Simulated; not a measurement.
Geometry relaxation of WS2 (part 1 of 3)

- system: WS2 (P-6m2, 3 atoms in the cell)
- method: DFT PBE+D3(BJ), scalar-relativistic, plane waves, PAW, no spin polarisation

The structure derives from a Materials Project entry. The run did not end well. It belongs to a series of runs on one base structure; here: relaxed at -1 GPa. Figures and captions count atoms from 1; the log counts them from 0 in places.

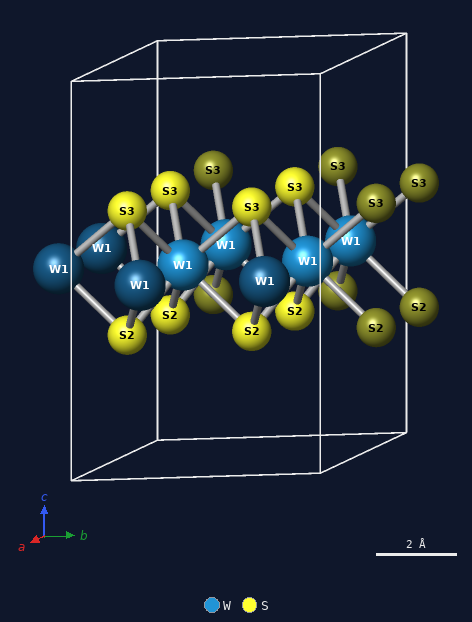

*The input geometry (ball-and-stick view of the 2 × 2 repeat of the cell, with the vacuum cut short, seen slightly off an axis; neighbours outside the cell are drawn fainter; atoms are numbered from 1 in the order of the input).*

Near neighbours in the crystal (not all of them lie inside the picture): W has 6 S at 2.42 Å; S has 3 W at 2.42 Å.

Outcome

```json
{"quantity": "outcome", "value": "not converged"}
{"quantity": "space group (tolerance 0.01 Å)", "value": "P-6m2 (187)"}
{"quantity": "final cell", "value": "a = 3.251 Å, b = 3.251 Å, c = 48.688 Å, α = 90.00°, β = 90.00°, γ = 120.00°"}
{"quantity": "hardware", "value": "1 thread of Intel Xeon (Granite Rapids), 32 GiB of memory available, shared host"}
{"quantity": "wall time", "value": "6.3 min"}
{"quantity": "peak memory", "value": "0.64 GiB"}
```

What went wrong

The run did not converge: “variable-cell relaxation did not converge after 50 `relax_step` rows, as none of its last 3 fresh-basis SCF(s) at a relaxed cell met both thresholds with a finite energy …” Its last values aren't those of a finished run.

Input
```yaml
crystal:
  lattice:
    - [3.1698989878, 0.0, 0.0]
    - [-1.5849494939, 2.7452130509, 0.0]
    - [0.0, 0.0, 16.994055239]
  atoms:
    - { symbol: W, position: [0.3333333333, 0.6666666667, 0.0] }
    - { symbol: S, position: [0.6666666667, 0.3333333333, 0.9069626208] }
    - { symbol: S, position: [0.6666666667, 0.3333333333, 0.0930373792] }
basis:
  ecutwfc: 420
kpoints:
  mp_grid: { grid: [12, 12, 2] }
hamiltonian:
  xc: pbe
  dispersion: d3bj
scf:
  occupations: { method: gaussian, width: 0.02 }
output:
  forces: true
  stress: true
  eigenvalues: true
relax:
  adjacent_minimum: "off"
  f_tol: 0.008
  max_steps: 50
  cell: { stress_tol: 0.08, p_target: -1.0 }
```

Command:
```bash
dft run input.yaml --threads 1 --pin off --max-ram 2560MiB --backend cpu --events-out ev --progress --plain --runs-dir out
```

The program's output
```
Engine: dft, x86_64-unknown-linux-gnu
Pseudopotentials: kind: paw
Pseudopotential: W, paw, valence charge 14, recommended cutoff 420 eV (normal), W.paw
Pseudopotential: S, paw, valence charge 6, recommended cutoff 420 eV (normal), S.paw
Functional definition: PBE
  parameter kappa = 0.804
  parameter beta = 0.06672455060314922
  exchange = pbe_x(kappa = kappa, mu = beta*pi^2/3)
  correlation = pbe_c(beta = beta)
Crystal: 3 atoms, lattice volume = 147.883 Å³
Basis set: ecut = 420 eV, 2877 PW (Γ), exchange–correlation on 48×48×240 points (8 copies of the dense FFT grid, shifted against one another)
Bands: 17, of which v1, the nominal top of the filled ones, is band 13 counted from 1 (12 counted from 0)
Symmetry: 12 space group operations
Space group: P-6m2 (ITA 187), of the structure as read, at distance tolerance 5.3e-5 Å
k-points: 38 of 288 (time reversal used)
Non-local potential: W, projectors of the file, l = 0: 3, l = 1: 2, l = 2: 2, l = 3: 1
Non-local potential: S, projectors of the file, l = 0: 2, l = 1: 2, l = 2: 2
PAW form: soft (Blöchl's): semilocal exchange-correlation on the pseudo side does not see the compensation charge
PAW one-centre angular grid: W, 590 points (default); XC on 64 Gauss nodes
PAW one-centre angular grid: S, 110 points (default); XC on 64 Gauss nodes
Initial density: superposition of atomic densities (neutral atoms: chi_scale 0, normalization atom), corrected by the library's trained network
Initial wavefunctions: pseudopotential atomic-orbital guess
Functional: x = pbe(κ = 0.804, μ = 0.2195149727645171), c = pbe(β = 0.06672455060314922)
SCF iter   1: F=—  HF=-12192.353562 eV  |F-HF|=—  |Δ(HF+E_count)|=         —  Δρ=3.45e-3  dr2=2.05e-2  ethr=1.77e-3  ⟨swp⟩=9.4  Hψ=4669  notcnv=0
preconditioner: auto → none  [insulator: Δε(μ)=1.898 eV  Ē_g=8.682 eV  σ=0.020 eV  W_gap=1.00  n_scr=10 (ndim 8)  ℏωp=13.0 eV  f_vac=0.608  D(μ)=0.00/eV (n_scr^D=0)  ε∞_Penn≈3.2]
SCF iter   2: F=—  HF=-12192.365222 eV  |F-HF|=—  |Δ(HF+E_count)|=   1.17e-2  Δρ=3.57e-3  dr2=6.20e-2  ethr=7.88e-5  ⟨swp⟩=4.2  Hψ=1877  notcnv=0
SCF iter   3: F=—  HF=-12192.356885 eV  |F-HF|=—  |Δ(HF+E_count)|=   8.34e-3  Δρ=1.33e-3  dr2=2.04e-3  ethr=7.88e-5  ⟨swp⟩=3.0  Hψ=1196  notcnv=0
SCF iter   4: F=—  HF=-12192.358709 eV  |F-HF|=—  |Δ(HF+E_count)|=   1.82e-3  Δρ=2.38e-4  dr2=2.54e-5  ethr=7.84e-6  ⟨swp⟩=2.1  Hψ=1064  notcnv=0
SCF iter   5: F=—  HF=-12192.358758 eV  |F-HF|=—  |Δ(HF+E_count)|=   4.92e-5  Δρ=4.32e-5  dr2=2.89e-6  ethr=9.77e-8  ⟨swp⟩=3.4  Hψ=1490  notcnv=0
SCF iter   6: F=—  HF=-12192.358759 eV  |F-HF|=—  |Δ(HF+E_count)|=   6.42e-7  Δρ=1.03e-5  dr2=1.55e-7  ethr=1.11e-8  ⟨swp⟩=2.2  Hψ=1009  notcnv=0
SCF iter   7: F=-12192.358759 eV  HF=-12192.358759 eV  |F-HF|=1.19e-9  |Δ(HF+E_count)|=   1.57e-7  Δρ=2.25e-6  dr2=1.41e-8  ethr=3.85e-10  ⟨swp⟩=8.0  Hψ=3559  notcnv=0
SCF 1 converged in 7 iterations: F = -12192.358759 eV  dr2 = 1.41e-8
  greatest PAW one-centre occupation: 1.000 electrons in one spin orbital (limit 2), on the W atom at site 0 (counted from 0), in its partial waves of l = 0
relax step   1: F+E_penalty+E_count = -12192.35875875 eV  Δ(F+E_penalty+E_count) = +0.000e0 eV  max|allowed force component| = 1.717e-1 eV/Å  Δτ_max = 0.0000 Å  P = -0.576 GPa  Ω = 147.883 Å³  (7 SCF iters, dr2 threshold 1.00e-7 eV, accepted)
Crystal: 3 atoms, lattice volume = 156.634 Å³
Basis set: ecut = 420 eV, 3119 PW (Γ), exchange–correlation on 48×48×240 points (8 copies of the dense FFT grid, shifted against one another)
Initial density: handed on by an earlier stage of this run
Initial wavefunctions: those handed on with the density
iter 1 solved again at ethr=7.06e-5 eV; its pass at ethr=3.10e-3 eV (dr2=1.84e-2 eV) is discarded
SCF iter   1: F=—  HF=-12192.334146 eV  |F-HF|=—  |Δ(HF+E_count)|=         —  Δρ=3.89e-3  dr2=1.87e-2  ethr=7.06e-5  ⟨swp⟩=2.0  Hψ=5182  notcnv=0
preconditioner: auto → none  [insulator: Δε(μ)=1.527 eV  Ē_g=8.669 eV  σ=0.020 eV  W_gap=1.00  n_scr=10 (ndim 8)  ℏωp=12.6 eV  f_vac=0.628  D(μ)=0.00/eV (n_scr^D=0)  ε∞_Penn≈3.1]
SCF iter   2: F=—  HF=-12192.330097 eV  |F-HF|=—  |Δ(HF+E_count)|=   4.05e-3  Δρ=1.66e-3  dr2=2.58e-3  ethr=7.06e-5  ⟨swp⟩=2.0  Hψ=1064  notcnv=0
SCF iter   3: F=—  HF=-12192.330299 eV  |F-HF|=—  |Δ(HF+E_count)|=   2.02e-4  Δρ=1.02e-3  dr2=3.00e-3  ethr=9.91e-6  ⟨swp⟩=2.3  Hψ=1151  notcnv=0
SCF iter   4: F=—  HF=-12192.330172 eV  |F-HF|=—  |Δ(HF+E_count)|=   1.26e-4  Δρ=5.72e-4  dr2=1.67e-3  ethr=9.91e-6  ⟨swp⟩=2.0  Hψ=1060  notcnv=0
SCF iter   5: F=—  HF=-12192.329946 eV  |F-HF|=—  |Δ(HF+E_count)|=   2.26e-4  Δρ=2.29e-4  dr2=2.20e-4  ethr=6.44e-6  ⟨swp⟩=1.1  Hψ=650  notcnv=0
SCF iter   6: F=—  HF=-12192.329791 eV  |F-HF|=—  |Δ(HF+E_count)|=   1.55e-4  Δρ=3.72e-5  dr2=4.54e-6  ethr=8.45e-7  ⟨swp⟩=2.2  Hψ=886  notcnv=0
iter 7 did not close the SCF: its close was put off until two iterations running show no level that it waits for move by more than its bar (scf_convergence_deferred on its scf_iter line)
SCF iter   7: F=-12192.329790 eV  HF=-12192.329790 eV  |F-HF|=1.69e-7  |Δ(HF+E_count)|=   7.23e-7  Δρ=6.49e-6  dr2=1.97e-7  ethr=1.15e-9  ⟨swp⟩=7.1  Hψ=4054  notcnv=0
SCF iter   8: F=-12192.329790 eV  HF=-12192.329790 eV  |F-HF|=5.35e-10  |Δ(HF+E_count)|=   2.48e-8  Δρ=7.33e-7  dr2=9.40e-10  ethr=7.59e-10  ⟨swp⟩=3.8  Hψ=2459  notcnv=0
SCF 2 converged in 8 iterations: F = -12192.329790 eV  dr2 = 9.40e-10
relax step   2: F+E_penalty+E_count = -12192.32979047 eV  Δ(F+E_penalty+E_count) = +2.897e-2 eV  max|allowed force component| = 2.901e-1 eV/Å  Δτ_max = 0.0852 Å  P = -0.563 GPa  Ω = 156.634 Å³  energy of the carried Pulay correction = -5.367e-4 eV  (8 SCF iters, dr2 threshold 3.00e-7 eV, accepted)
[... from here on the SCF iterations and repeated set-up lines of each step are left out, up to the last step ...]
SCF 3 converged in 7 iterations: F = -12192.329659 eV  dr2 = 8.95e-9
relax step   3: F+E_penalty+E_count = -12192.32965945 eV  Δ(F+E_penalty+E_count) = +1.310e-4 eV  max|allowed force component| = 2.942e-1 eV/Å  Δτ_max = 0.0674 Å  P = -0.512 GPa  Ω = 163.925 Å³  energy of the carried Pulay correction = -9.609e-4 eV  (7 SCF iters, dr2 threshold 3.00e-7 eV, accepted)
SCF 4 converged in 7 iterations: F = -12192.343842 eV  dr2 = 9.12e-9
relax step   4: F+E_penalty+E_count = -12192.34384191 eV  Δ(F+E_penalty+E_count) = -1.418e-2 eV  max|allowed force component| = 1.512e-2 eV/Å  Δτ_max = 0.0449 Å  P = -0.710 GPa  Ω = 169.795 Å³  energy of the carried Pulay correction = -1.288e-3 eV  (7 SCF iters, dr2 threshold 3.00e-7 eV, accepted)
SCF 5 converged in 7 iterations: F = -12192.339350 eV  dr2 = 7.15e-9
relax step   5: F+E_penalty+E_count = -12192.33934961 eV  Δ(F+E_penalty+E_count) = +4.492e-3 eV  max|allowed force component| = 1.519e-1 eV/Å  Δτ_max = 0.0619 Å  P = -0.450 GPa  Ω = 176.742 Å³  energy of the carried Pulay correction = -1.661e-3 eV  (7 SCF iters, dr2 threshold 3.00e-7 eV, accepted)
SCF 6 converged in 7 iterations: F = -12192.323161 eV  dr2 = 9.35e-9
relax step   6: F+E_penalty+E_count = -12192.32316089 eV  Δ(F+E_penalty+E_count) = +1.619e-2 eV  max|allowed force component| = 1.225e-1 eV/Å  Δτ_max = 0.0529 Å  P = -0.624 GPa  Ω = 184.440 Å³  energy of the carried Pulay correction = -2.056e-3 eV  (7 SCF iters, dr2 threshold 3.00e-7 eV, accepted)
SCF 7 converged in 6 iterations: F = -12192.287383 eV  dr2 = 1.59e-7
relax step   7: F+E_penalty+E_count = -12192.28738303 eV  Δ(F+E_penalty+E_count) = +3.578e-2 eV  max|allowed force component| = 8.021e-2 eV/Å  Δτ_max = 0.0482 Å  P = -0.907 GPa  Ω = 192.155 Å³  energy of the carried Pulay correction = -2.434e-3 eV  (6 SCF iters, dr2 threshold 3.00e-7 eV, accepted)
SCF 8 converged in 5 iterations: F = -12192.291835 eV  dr2 = 2.38e-7
relax step   8: F+E_penalty+E_count = -12192.29183529 eV  Δ(F+E_penalty+E_count) = -4.452e-3 eV  max|allowed force component| = 7.457e-2 eV/Å  Δτ_max = 0.0104 Å  P = -1.109 GPa  Ω = 191.458 Å³  energy of the carried Pulay correction = -2.400e-3 eV  (5 SCF iters, dr2 threshold 3.00e-7 eV, accepted)
SCF 9 converged in 6 iterations: F = -12192.284731 eV  dr2 = 6.98e-9
relax step   9: F+E_penalty+E_count = -12192.28473073 eV  Δ(F+E_penalty+E_count) = +7.105e-3 eV  max|allowed force component| = 3.883e-3 eV/Å  Δτ_max = 0.0104 Å  P = -1.028 GPa  Ω = 192.600 Å³  energy of the carried Pulay correction = -2.455e-3 eV  (6 SCF iters, dr2 threshold 3.00e-7 eV, accepted)
SCF 10 converged in 7 iterations: F = -12192.291146 eV  dr2 = 2.96e-11
relax step  10: F+E_penalty+E_count = -12192.29114555 eV  Δ(F+E_penalty+E_count) = -6.415e-3 eV  max|allowed force component| = 3.613e-3 eV/Å  Δτ_max = 0.0061 Å  P = -0.993 GPa  Ω = 191.616 Å³  energy of the carried Pulay correction = -2.408e-3 eV  (7 SCF iters, accepted)
SCF 11 converged in 8 iterations: F = -12192.346816 eV  dr2 = 5.09e-12
relax step  11: F+E_penalty+E_count = -12192.34681586 eV  Δ(F+E_penalty+E_count) = -5.567e-2 eV  max|allowed force component| = 1.038e-2 eV/Å  Δτ_max = 0.0000 Å  P = -0.633 GPa  Ω = 191.616 Å³  stress off target by 9.69e-1 GPa  SCF on the basis re-selected at this cell (its energy is not comparable with the rows above)  (8 SCF iters)
SCF 12 converged in 7 iterations: F = -12192.344750 eV  dr2 = 9.21e-9
relax step  12: F+E_penalty+E_count = -12192.34475041 eV  Δ(F+E_penalty+E_count) = +2.065e-3 eV  max|allowed force component| = 2.631e-2 eV/Å  Δτ_max = 0.0471 Å  P = -0.588 GPa  Ω = 199.202 Å³  energy of the carried Pulay correction = -4.077e-4 eV  (7 SCF iters, dr2 threshold 3.00e-7 eV, accepted)
SCF 13 converged in 7 iterations: F = -12192.341794 eV  dr2 = 1.77e-8
relax step  13: F+E_penalty+E_count = -12192.34179404 eV  Δ(F+E_penalty+E_count) = +2.956e-3 eV  max|allowed force component| = 5.928e-2 eV/Å  Δτ_max = 0.0438 Å  P = -0.563 GPa  Ω = 206.898 Å³  energy of the carried Pulay correction = -9.080e-4 eV  (7 SCF iters, dr2 threshold 3.00e-7 eV, accepted)
SCF 14 converged in 7 iterations: F = -12192.339324 eV  dr2 = 9.22e-9
relax step  14: F+E_penalty+E_count = -12192.33932380 eV  Δ(F+E_penalty+E_count) = +2.470e-3 eV  max|allowed force component| = 5.661e-2 eV/Å  Δτ_max = 0.0392 Å  P = -0.575 GPa  Ω = 214.463 Å³  energy of the carried Pulay correction = -1.495e-3 eV  (7 SCF iters, dr2 threshold 3.00e-7 eV, accepted)
SCF 15 converged in 6 iterations: F = -12192.335389 eV  dr2 = 1.02e-7
relax step  15: F+E_penalty+E_count = -12192.33538878 eV  Δ(F+E_penalty+E_count) = +3.935e-3 eV  max|allowed force component| = 5.873e-3 eV/Å  Δτ_max = 0.0346 Å  P = -0.677 GPa  Ω = 222.054 Å³  energy of the carried Pulay correction = -2.190e-3 eV  (6 SCF iters, dr2 threshold 3.00e-7 eV, accepted)
SCF 16 converged in 7 iterations: F = -12192.324712 eV  dr2 = 9.62e-9
relax step  16: F+E_penalty+E_count = -12192.32471173 eV  Δ(F+E_penalty+E_count) = +1.068e-2 eV  max|allowed force component| = 2.467e-1 eV/Å  Δτ_max = 0.0427 Å  P = -0.409 GPa  Ω = 229.665 Å³  energy of the carried Pulay correction = -2.948e-3 eV  (7 SCF iters, dr2 threshold 3.00e-7 eV, accepted)
SCF 17 converged in 6 iterations: F = -12192.311007 eV  dr2 = 9.40e-8
relax step  17: F+E_penalty+E_count = -12192.31100737 eV  Δ(F+E_penalty+E_count) = +1.370e-2 eV  max|allowed force component| = 1.896e-1 eV/Å  Δτ_max = 0.0309 Å  P = -0.566 GPa  Ω = 237.479 Å³  energy of the carried Pulay correction = -3.688e-3 eV  (6 SCF iters, dr2 threshold 3.00e-7 eV, accepted)
SCF 18 converged in 6 iterations: F = -12192.285291 eV  dr2 = 8.72e-8
relax step  18: F+E_penalty+E_count = -12192.28529063 eV  Δ(F+E_penalty+E_count) = +2.572e-2 eV  max|allowed force component| = 1.387e-1 eV/Å  Δτ_max = 0.0290 Å  P = -0.747 GPa  Ω = 245.216 Å³  energy of the carried Pulay correction = -4.382e-3 eV  (6 SCF iters, dr2 threshold 3.00e-7 eV, accepted)
SCF 19 converged in 6 iterations: F = -12192.252466 eV  dr2 = 4.73e-8
relax step  19: F+E_penalty+E_count = -12192.25246553 eV  Δ(F+E_penalty+E_count) = +3.283e-2 eV  max|allowed force component| = 2.326e-2 eV/Å  Δτ_max = 0.0192 Å  P = -1.034 GPa  Ω = 251.310 Å³  energy of the carried Pulay correction = -4.904e-3 eV  (6 SCF iters, dr2 threshold 3.00e-7 eV, accepted)
SCF 20 converged in 6 iterations: F = -12192.259075 eV  dr2 = 2.18e-9
relax step  20: F+E_penalty+E_count = -12192.25907549 eV  Δ(F+E_penalty+E_count) = -6.610e-3 eV  max|allowed force component| = 7.738e-3 eV/Å  Δτ_max = 0.0042 Å  P = -1.017 GPa  Ω = 250.323 Å³  energy of the carried Pulay correction = -4.820e-3 eV  (6 SCF iters, dr2 threshold 4.25e-8 eV, accepted)
SCF 21 converged in 8 iterations: F = -12192.335716 eV  dr2 = 8.14e-12
relax step  21: F+E_penalty+E_count = -12192.33571636 eV  Δ(F+E_penalty+E_count) = -7.664e-2 eV  max|allowed force component| = 2.362e-2 eV/Å  Δτ_max = 0.0000 Å  P = -0.660 GPa  Ω = 250.323 Å³  stress off target by 9.52e-1 GPa  SCF on the basis re-selected at this cell (its energy is not comparable with the rows above)  (8 SCF iters)
SCF 22 converged in 6 iterations: F = -12192.323672 eV  dr2 = 9.94e-8
```
